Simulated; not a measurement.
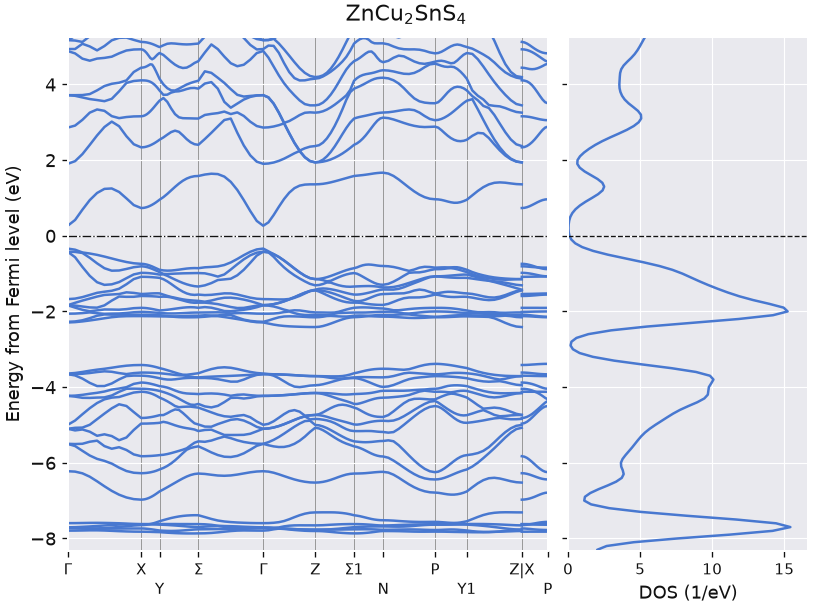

Band structure and density of states. Energies are counted from the Fermi level. The DOS curve is built from the levels of the k mesh with Gaussians 0.55 eV wide, which also blur the band edges; ripples of that width can come from the mesh.

What lattice type does the k path imply?

A body-centred tetragonal lattice: the path Γ–X–Y–Σ–Γ–Z–Σ1–N–P–Y1–Z|X–P runs through the special points of its Brillouin zone.

The input:

```yaml
crystal:
  lattice:
    - [-2.7171, 2.7171, 5.4248]
    - [2.7171, -2.7171, 5.4248]
    - [2.7171, 2.7171, -5.4248]
  atoms:
    - { symbol: Sn, position: [0.5, 0.5, 0.0] }
    - { symbol: Zn, position: [0.25, 0.75, 0.5] }
    - { symbol: Cu, position: [0.75, 0.25, 0.5] }
    - { symbol: Cu, position: [0.0, 0.0, 0.0] }
    - { symbol: S, position: [0.62799, 0.62839, 0.5128] }
    - { symbol: S, position: [0.88481, 0.37201, 0.0004] }
    - { symbol: S, position: [0.11559, 0.11519, 0.4872] }
    - { symbol: S, position: [0.37161, 0.88441, 0.9996] }
hamiltonian:
  xc: r2scan
  pseudopotentials: { kind: paw }
kpoints:
  mp_grid: { grid: [7, 7, 7] }
  band_path:
    path:
      - [[0.0, 0.0, 0.0], [0.0, 0.0, 0.5], [-0.125433571, 0.125433571, 0.5], [-0.3127167855, 0.3127167855, 0.3127167855], [0.0, 0.0, 0.0], [0.5, 0.5, -0.5], [0.3127167855, 0.6872832145, -0.3127167855], [0.0, 0.5, 0.0], [0.25, 0.25, 0.25], [0.5, 0.5, -0.125433571], [0.5, 0.5, -0.5]]
      - [[0.0, 0.0, 0.5], [0.25, 0.25, 0.25]]
    npoints: 10
scf:
  occupations: { method: fermi_dirac, width: 0.05 }
  n_extra_bands: 20
output:
  forces: true
  stress: true
  eigenvalues: true
  fatbands: false
  write_density: true
  write_potential: true
  elf: true
  volumetric_format: npy
```

System: ZnCu2SnS4, space group I-4, 8 atoms in the primitive cell.

r2SCAN, built-in PAW, no spin polarisation, no spin-orbit coupling, 7×7×7 k mesh, 500 eV cutoff, Fermi-Dirac smearing of 0.05 eV.

What does the band structure say about the gap?

A semiconductor. The gap along this path is 0.60 eV and direct: both edges lie at Γ.

Spin-orbit coupling is left out, which matters for Sn. The PAW data sets were made with another functional. LDA, GGA and most meta-GGA functionals understate gaps. In reduced coordinates of the cell that was run, X is (0, 0, 0.5), Y is (−0.125, 0.125, 0.5), Σ is (−0.313, 0.313, 0.313), Z is (0.5, 0.5, −0.5), Σ1 is (0.313, 0.687, −0.313), N is (0, 0.5, 0), P is (0.25, 0.25, 0.25) and Y1 is (0.5, 0.5, −0.125).

Timing: the r2SCAN band structure behind this (8 atoms in its input) took 68 s of wall time on 4 threads of Arm Neoverse V1, with a peak memory of 1.7 GiB. Launch command: `dft run input.yaml --threads 4 --pin off --max-ram 11264MiB --backend cpu --events-out ev --progress --plain --runs-dir out`. The host was shared with other jobs. The program was a development build.
